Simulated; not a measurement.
**Run report: PtSe4, geometry relaxation (part 1 of 2)**

System: PtSe4 (slab, 5 atoms in the cell).
Method: DFT PBEsol, scalar-relativistic, plane waves, PAW, no spin polarisation.

The structure derives from an entry of the Crystallography Open Database. It belongs to a series of runs on one base structure; here: (0 0 1) slab, atoms relaxed. Figures and captions count atoms from 1; the log counts them from 0 in places.

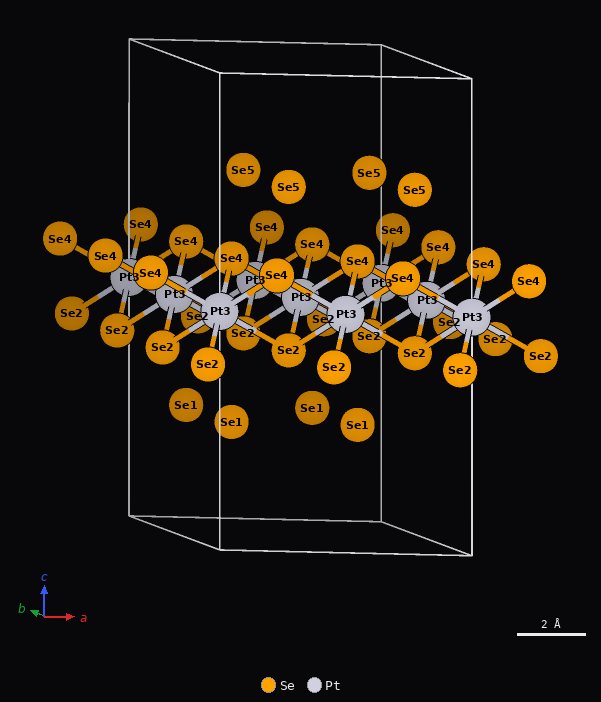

Fig. 1: The starting structure (ball-and-stick view of the 2 × 2 repeat of the cell, with the vacuum cut short, seen slightly off an axis; bonded neighbours outside the cell are drawn too; atoms are numbered from 1 in the order of the input).

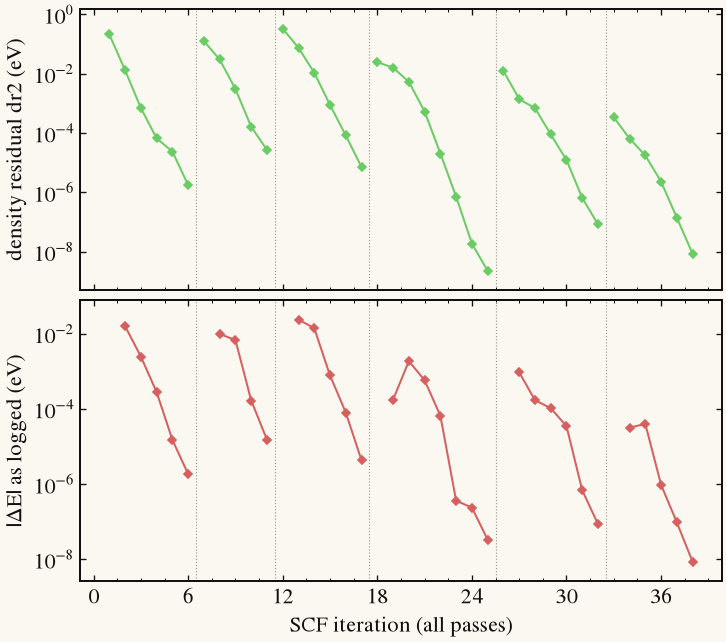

Fig. 2: Convergence of the self-consistent field: density residual dr2 and size of the energy change against the SCF iteration. The dotted lines part the SCF passes of the relaxation: geometry steps, rejected trials and re-solves on a re-selected basis. The 6 passes take 5 to 8 iterations each, 38 in all.

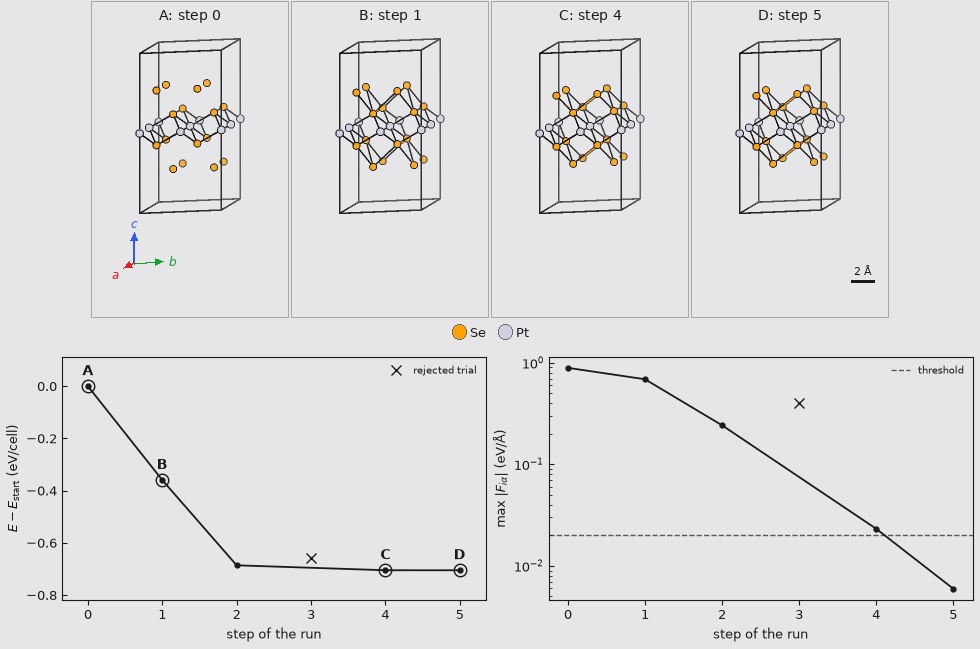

Fig. 3: Frames of the relaxation (ball-and-stick view of the 2 × 2 repeat of the cell, with the vacuum cut short, seen slightly off an axis) above the curves, on which the letters mark them (the first geometry is step 0 here and step 1 in the log).

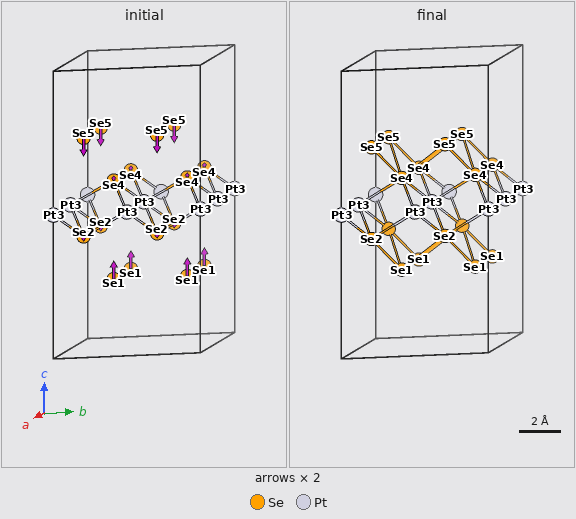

Fig. 4: Before (left) and after (right) the relaxation, at one scale (ball-and-stick view of the 2 × 2 repeat of the cell, with the vacuum cut short, seen slightly off an axis). The pink arrows give the displacements, magnified 2 times. The largest moves, 0.47 Å, are those of Se1 and Se5. Pt stays in place. The cell stays as it was. Among the contacts that change: Se1–Se2 3.182 → 2.776 Å, Pt3–Se4 2.514 → 2.582 Å. Among the angles that change: Se2–Pt3–Se4 83.2° → 86.5°, Se2–Pt3–Se2 96.8° → 93.5°, Pt3–Se2–Pt3 96.8° → 93.5°. The energy falls by 0.705 eV per cell of the calculation in 5 geometry steps. Largest force component: 0.89 eV/Å at the start, 0.006 eV/Å at the end. The line search rejected the trial step at point 3 (counted from 0) and went back. (Atoms are counted from 1 in the order of the input.)

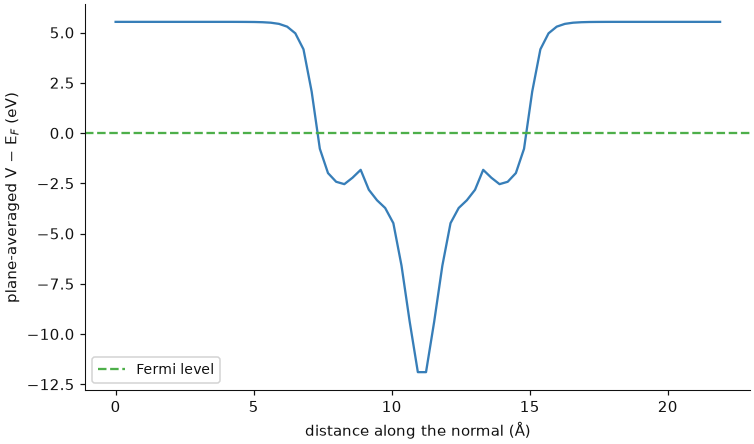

Fig. 5: Plane average of the electrostatic potential energy of an electron across the cell, from the Fermi level. The vacuum level lies 5.53 eV above the Fermi level.

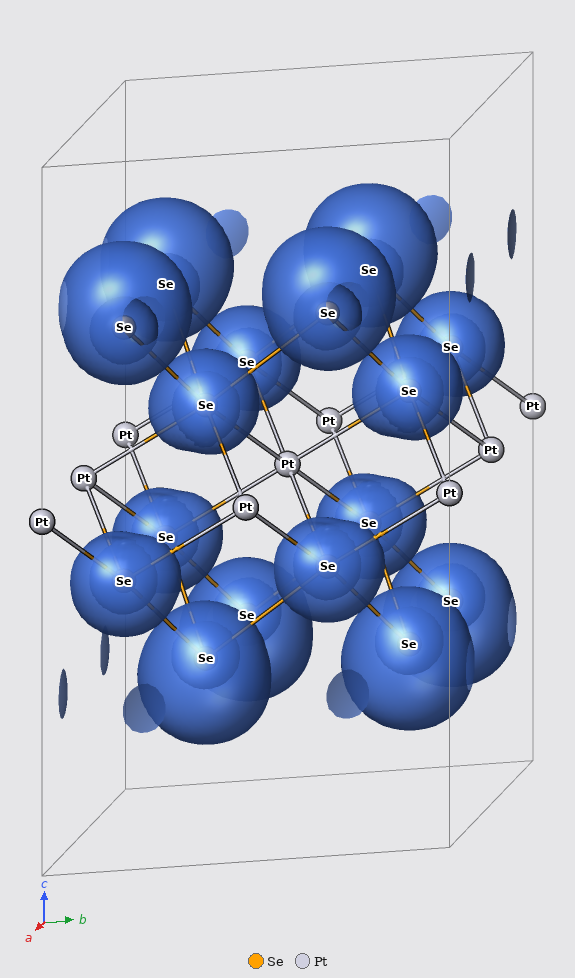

Fig. 6: Isosurface of the ELF at 0.7 (blue), seen slightly off an axis. Only the valence region is drawn (cores and ρ < 0.01 e/Å³ removed). Sticks mark near contacts. Counts are for one cell; the picture repeats the cell along the surface.  Values along some short contacts: Pt–Se (2.58 Å): the ELF is about 0.40 at the midpoint. Se–Se (2.78 Å): the ELF peaks at about 0.80 between the atoms. The plotted fields are those of the smooth pseudo-waves, so they aren't physical inside the PAW spheres.

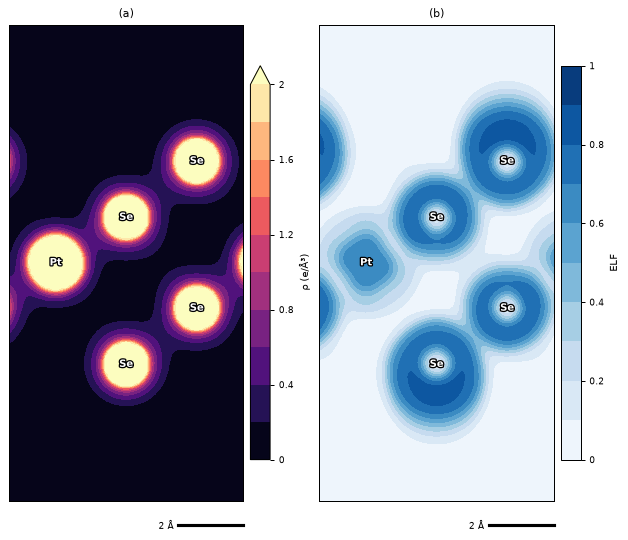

Fig. 7: (a) valence charge density (pseudo); (b) electron localisation function on the (110) plane of the calculation cell, a cut from vacuum to vacuum. The section cuts through Se and Pt sites. Pt–Se (2.58 Å): ρ at the midpoint is about 0.49 e/Å³; the ELF is about 0.40 at the midpoint. Se–Se (2.78 Å): ρ at the midpoint is about 0.33 e/Å³; the ELF peaks at about 0.80 between the atoms. The density dies away to nearly zero in the vacuum. The strong features right at Pt lie inside the PAW spheres (semicore, d or f shells) and say nothing about bonding.

These pictures come from the run below.

Input
```yaml
crystal:
  lattice:
    - [3.7603063796, 0.0, 0.0]
    - [-1.8801531898, 3.2565208507, 0.0]
    - [0.0, 0.0, 22.1900263333]
  atoms:
    - { symbol: Se, position: [0.3333333333, 0.6666666667, 0.3379896845] }
    - { symbol: Se, position: [0.6666666667, 0.3333333333, 0.4428469366] }
    - { symbol: Pt, position: [0.0, 0.0, 0.5] }
    - { symbol: Se, position: [0.3333333333, 0.6666666667, 0.5571530634] }
    - { symbol: Se, position: [0.6666666667, 0.3333333333, 0.6620103155] }
basis:
  ecutwfc: 420
kpoints:
  mp_grid: { grid: [9, 9, 1] }
hamiltonian:
  xc: pbesol
scf:
  occupations: { method: gaussian, width: 0.1 }
output:
  forces: true
  eigenvalues: true
  write_density: true
  write_potential: true
  elf: true
  volumetric_format: npy
relax:
  adjacent_minimum: "off"
  f_tol: 0.02
  max_steps: 60
efield:
  axis: 3
  dipole_correction: true
  ramp_width: 0.04
```

Command:
```bash
dft run input.yaml --threads 2 --pin off --max-ram 5632MiB --backend cpu --events-out ev --progress --plain --runs-dir out
```

Log
```
Engine: dft, aarch64-unknown-linux-gnu
Pseudopotentials: kind: paw
Pseudopotential: Se, paw, valence charge 16, recommended cutoff 420 eV (normal), Se.paw
Pseudopotential: Pt, paw, valence charge 18, recommended cutoff 420 eV (normal), Pt.paw
Functional definition: PBEsol
  exchange = pbesol_x
  correlation = pbesol_c
Crystal: 5 atoms, lattice volume = 271.728 Å³
Basis set: ecut = 420 eV, 5331 PW (Γ), exchange–correlation on 54×54×300 points (8 copies of the dense FFT grid, shifted against one another)
Bands: 50, of which v1, the nominal top of the filled ones, is band 41 counted from 1 (40 counted from 0)
Symmetry: 6 space group operations
k-points: 12 of 81 (time reversal used)
Non-local potential: Se, projectors of the file, l = 0: 2, l = 1: 2, l = 2: 3, l = 3: 1
Non-local potential: Pt, projectors of the file, l = 0: 3, l = 1: 2, l = 2: 2, l = 3: 1
PAW form: soft (Blöchl's): semilocal exchange-correlation on the pseudo side does not see the compensation charge
PAW frozen core: Se, regenerated for the run's functional, and the local potential with it (the file was generated under x = pbe(κ = 0.804, μ = 0.2195149727645171), c = pbe(β = 0.06672455060314922))
PAW frozen core: Pt, regenerated for the run's functional, and the local potential with it (the file was generated under x = pbe(κ = 0.804, μ = 0.2195149727645171), c = pbe(β = 0.06672455060314922))
PAW one-centre angular grid: Se, 590 points (default); XC on 64 Gauss nodes
PAW one-centre angular grid: Pt, 590 points (default); XC on 64 Gauss nodes
Initial density: superposition of atomic densities (neutral atoms: chi_scale 0, normalization atom), corrected by the library's trained network
Initial wavefunctions: pseudopotential atomic-orbital guess
Functional: x = pbesol(κ = 0.804, μ = 0.12345679012345678), c = pbesol(β = 0.046)
SCF iter   1: F=—  HF=-34078.680545 eV  |F-HF|=—  |Δ(HF+E_count)|=         —  Δρ=4.20e-3  dr2=2.11e-1  ethr=1.77e-3  p=0.000 e·Å  D=2.14e-13 V/Å  ΔV_dip=-0.00 eV  dr2_dipole=8.42e-7  V_vac-E_F(+/−)=6.12/6.12 eV  ⟨swp⟩=7.9  Hψ=2433  notcnv=0  defer=7
efield: sawtooth ramp at fractional position 0.9800 (placed from the atoms, in the widest stretch of the axis that holds none; the zero of the levels goes with the place), width 0.0400; the density the first Hamiltonian is built on has a dipole p = 0.000 e·Å; the dipole correction subtracts the counter field D = 2.14e-13 V/Å, which shifts the + side's vacuum level by -0.00 eV against the − side's; the planar-averaged density in the ramp window peaks in size at 1.8e-5 e/Å³
preconditioner: auto → LDOS  [metal: Δε(μ)=0.068 eV  Ē_g=9.427 eV  σ=0.100 eV  W_gap=0.35  n_scr=56 (ndim 8)  ℏωp=13.1 eV  f_vac=0.540  D(μ)=4.35/eV (n_scr^D=12)  β→1.0]
SCF iter   2: F=—  HF=-34078.664633 eV  |F-HF|=—  |Δ(HF+E_count)|=   1.59e-2  Δρ=2.04e-3  dr2=1.31e-2  ethr=2.58e-4  p=0.000 e·Å  D=4.55e-5 V/Å  ΔV_dip=-0.00 eV  dr2_dipole=5.48e-7  V_vac-E_F(+/−)=6.13/6.13 eV  ⟨swp⟩=2.2  Hψ=936  notcnv=0  defer=41
SCF iter   3: F=—  HF=-34078.662151 eV  |F-HF|=—  |Δ(HF+E_count)|=   2.48e-3  Δρ=3.94e-4  dr2=6.98e-4  ethr=1.59e-5  p=0.000 e·Å  D=1.64e-5 V/Å  ΔV_dip=-0.00 eV  dr2_dipole=3.18e-9  V_vac-E_F(+/−)=6.12/6.12 eV  ⟨swp⟩=2.0  Hψ=1018  notcnv=0  defer=41
SCF iter   4: F=—  HF=-34078.661870 eV  |F-HF|=—  |Δ(HF+E_count)|=   2.81e-4  Δρ=1.38e-4  dr2=6.61e-5  ethr=8.52e-7  p=0.000 e·Å  D=8.46e-6 V/Å  ΔV_dip=-0.00 eV  dr2_dipole=4.58e-9  V_vac-E_F(+/−)=6.13/6.13 eV  ⟨swp⟩=2.0  Hψ=1002  notcnv=0  defer=41
SCF iter   5: F=—  HF=-34078.661885 eV  |F-HF|=—  |Δ(HF+E_count)|=   1.51e-5  Δρ=7.92e-5  dr2=2.38e-5  ethr=8.06e-8  p=0.000 e·Å  D=3.15e-6 V/Å  ΔV_dip=-0.00 eV  dr2_dipole=5.95e-10  V_vac-E_F(+/−)=6.13/6.13 eV  ⟨swp⟩=3.0  Hψ=1222  notcnv=0  defer=41
SCF iter   6: F=-34078.661886 eV  HF=-34078.661887 eV  |F-HF|=1.21e-6  |Δ(HF+E_count)|=   1.85e-6  Δρ=1.89e-5  dr2=1.76e-6  ethr=1.22e-8  p=0.000 e·Å  D=2.41e-7 V/Å  ΔV_dip=-0.00 eV  dr2_dipole=2.18e-11  V_vac-E_F(+/−)=6.13/6.13 eV  ⟨swp⟩=20.1  Hψ=5830  notcnv=0
SCF 1 converged in 6 iterations: F = -34078.661886 eV  dr2 = 1.76e-6
  greatest PAW one-centre occupation: 1.000 electrons in one spin orbital (limit 2), on the Pt atom at site 2 (counted from 0), in its partial waves of l = 0
relax step   1: F+E_penalty+E_count = -34078.66188599 eV  Δ(F+E_penalty+E_count) = +0.000e0 eV  max|allowed force component| = 8.917e-1 eV/Å  Δτ_max = 0.0000 Å  (6 SCF iters, dr2 threshold 1.00e-5 eV, accepted)
Initial density: handed on by an earlier stage of this run
Initial wavefunctions: those handed on with the density
iter 1 solved again at ethr=1.39e-4 eV; its pass at ethr=3.10e-3 eV (dr2=1.14e-1 eV) is discarded
SCF iter   1: F=—  HF=-34079.038197 eV  |F-HF|=—  |Δ(HF+E_count)|=         —  Δρ=5.29e-3  dr2=1.26e-1  ethr=1.39e-4  p=0.000 e·Å  D=2.41e-7 V/Å  ΔV_dip=-0.00 eV  dr2_dipole=1.07e-11  V_vac-E_F(+/−)=6.05/6.05 eV  ⟨swp⟩=1.1  Hψ=1946  notcnv=0  defer=39
efield: sawtooth ramp at fractional position 0.9800 (handed on by an earlier solve), width 0.0400; the density the first Hamiltonian is built on has a dipole p = 0.000 e·Å; the dipole correction subtracts the counter field D = 2.41e-7 V/Å, which shifts the + side's vacuum level by -0.00 eV against the − side's; the planar-averaged density in the ramp window peaks in size at 2.2e-5 e/Å³
preconditioner: auto → LDOS  [metal: Δε(μ)=0.051 eV  Ē_g=9.552 eV  σ=0.100 eV  W_gap=0.28  n_scr=56 (ndim 8)  ℏωp=13.1 eV  f_vac=0.555  D(μ)=6.47/eV (n_scr^D=44)  β→1.0]
SCF iter   2: F=—  HF=-34079.028311 eV  |F-HF|=—  |Δ(HF+E_count)|=   9.89e-3  Δρ=3.06e-3  dr2=3.02e-2  ethr=1.39e-4  p=0.000 e·Å  D=9.64e-9 V/Å  ΔV_dip=-0.00 eV  dr2_dipole=4.84e-12  V_vac-E_F(+/−)=5.98/5.98 eV  ⟨swp⟩=2.0  Hψ=809  notcnv=0  defer=39
SCF iter   3: F=—  HF=-34079.021483 eV  |F-HF|=—  |Δ(HF+E_count)|=   6.83e-3  Δρ=6.17e-4  dr2=3.02e-3  ethr=3.68e-5  p=0.000 e·Å  D=1.26e-8 V/Å  ΔV_dip=-0.00 eV  dr2_dipole=1.78e-12  V_vac-E_F(+/−)=5.97/5.97 eV  ⟨swp⟩=2.0  Hψ=1146  notcnv=0  defer=39
SCF iter   4: F=—  HF=-34079.021315 eV  |F-HF|=—  |Δ(HF+E_count)|=   1.68e-4  Δρ=1.51e-4  dr2=1.63e-4  ethr=3.69e-6  p=-0.000 e·Å  D=-1.69e-8 V/Å  ΔV_dip=0.00 eV  dr2_dipole=5.37e-12  V_vac-E_F(+/−)=5.95/5.95 eV  ⟨swp⟩=2.0  Hψ=676  notcnv=0  defer=39
SCF iter   5: F=-34079.021284 eV  HF=-34079.021300 eV  |F-HF|=1.61e-5  |Δ(HF+E_count)|=   1.52e-5  Δρ=5.15e-5  dr2=2.69e-5  ethr=6.06e-8  p=0.000 e·Å  D=1.35e-8 V/Å  ΔV_dip=-0.00 eV  dr2_dipole=3.20e-12  V_vac-E_F(+/−)=5.94/5.94 eV  ⟨swp⟩=19.4  Hψ=5640  notcnv=0
SCF 2 converged in 5 iterations: F = -34079.021284 eV  dr2 = 2.69e-5
relax step   2: F+E_penalty+E_count = -34079.02128357 eV  Δ(F+E_penalty+E_count) = -3.594e-1 eV  max|allowed force component| = 6.886e-1 eV/Å  Δτ_max = 0.1950 Å  (5 SCF iters, dr2 threshold 4.97e-5 eV, accepted)
SCF iter   1: F=—  HF=-34079.386436 eV  |F-HF|=—  |Δ(HF+E_count)|=         —  Δρ=7.57e-3  dr2=3.31e-1  ethr=1.89e-3  p=0.000 e·Å  D=1.35e-8 V/Å  ΔV_dip=-0.00 eV  dr2_dipole=1.04e-12  V_vac-E_F(+/−)=5.68/5.68 eV  ⟨swp⟩=5.5  Hψ=1514  notcnv=0  defer=24
efield: sawtooth ramp at fractional position 0.9800 (handed on by an earlier solve), width 0.0400; the density the first Hamiltonian is built on has a dipole p = 0.000 e·Å; the dipole correction subtracts the counter field D = 1.35e-8 V/Å, which shifts the + side's vacuum level by -0.00 eV against the − side's; the planar-averaged density in the ramp window peaks in size at 2.0e-6 e/Å³
preconditioner: auto → LDOS  [metal: Δε(μ)=0.046 eV  Ē_g=9.583 eV  σ=0.100 eV  W_gap=0.25  n_scr=56 (ndim 8)  ℏωp=13.1 eV  f_vac=0.573  D(μ)=6.95/eV (n_scr^D=56)  β→1.0]
SCF iter   2: F=—  HF=-34079.362545 eV  |F-HF|=—  |Δ(HF+E_count)|=   2.39e-2  Δρ=5.03e-3  dr2=7.45e-2  ethr=4.03e-4  p=-0.000 e·Å  D=-7.73e-8 V/Å  ΔV_dip=0.00 eV  dr2_dipole=1.01e-15  V_vac-E_F(+/−)=5.61/5.61 eV  ⟨swp⟩=2.1  Hψ=896  notcnv=0  defer=32
SCF iter   3: F=—  HF=-34079.348429 eV  |F-HF|=—  |Δ(HF+E_count)|=   1.41e-2  Δρ=1.21e-3  dr2=1.08e-2  ethr=9.08e-5  p=0.000 e·Å  D=7.88e-10 V/Å  ΔV_dip=-0.00 eV  dr2_dipole=2.91e-15  V_vac-E_F(+/−)=5.61/5.61 eV  ⟨swp⟩=2.0  Hψ=1122  notcnv=0  defer=32
SCF iter   4: F=—  HF=-34079.347651 eV  |F-HF|=—  |Δ(HF+E_count)|=   7.78e-4  Δρ=2.67e-4  dr2=8.82e-4  ethr=1.31e-5  p=0.000 e·Å  D=1.37e-8 V/Å  ΔV_dip=-0.00 eV  dr2_dipole=1.02e-13  V_vac-E_F(+/−)=5.58/5.58 eV  ⟨swp⟩=2.0  Hψ=615  notcnv=0  defer=32
SCF iter   5: F=—  HF=-34079.347571 eV  |F-HF|=—  |Δ(HF+E_count)|=   8.00e-5  Δρ=9.09e-5  dr2=8.28e-5  ethr=1.08e-6  p=-0.000 e·Å  D=-1.26e-8 V/Å  ΔV_dip=0.00 eV  dr2_dipole=3.94e-13  V_vac-E_F(+/−)=5.57/5.57 eV  ⟨swp⟩=2.0  Hψ=747  notcnv=0  defer=32
SCF iter   6: F=-34079.347565 eV  HF=-34079.347567 eV  |F-HF|=1.66e-6  |Δ(HF+E_count)|=   4.27e-6  Δρ=3.44e-5  dr2=7.07e-6  ethr=3.61e-8  p=-0.000 e·Å  D=-2.26e-8 V/Å  ΔV_dip=0.00 eV  dr2_dipole=1.50e-15  V_vac-E_F(+/−)=5.56/5.56 eV  ⟨swp⟩=20.2  Hψ=6482  notcnv=0
SCF 3 converged in 6 iterations: F = -34079.347565 eV  dr2 = 7.07e-6
  greatest PAW one-centre occupation: 1.000 electrons in one spin orbital (limit 2), on the Se atom at site 3 (counted from 0), in its partial waves of l = 2
relax step   3: F+E_penalty+E_count = -34079.34756522 eV  Δ(F+E_penalty+E_count) = -3.263e-1 eV  max|allowed force component| = 2.424e-1 eV/Å  Δτ_max = 0.1950 Å  (6 SCF iters, dr2 threshold 2.96e-5 eV, accepted)
iter 1 solved again at ethr=3.02e-5 eV; its pass at ethr=3.10e-3 eV (dr2=2.48e-2 eV) is discarded
```

Cost: a run of the PBEsol relaxation behind this (5 atoms in its input) took 48 s (wall time) on 2 threads of Arm Neoverse V2, with a peak memory of 0.55 GiB. The host was shared, so the time is rough. The program was a development build.
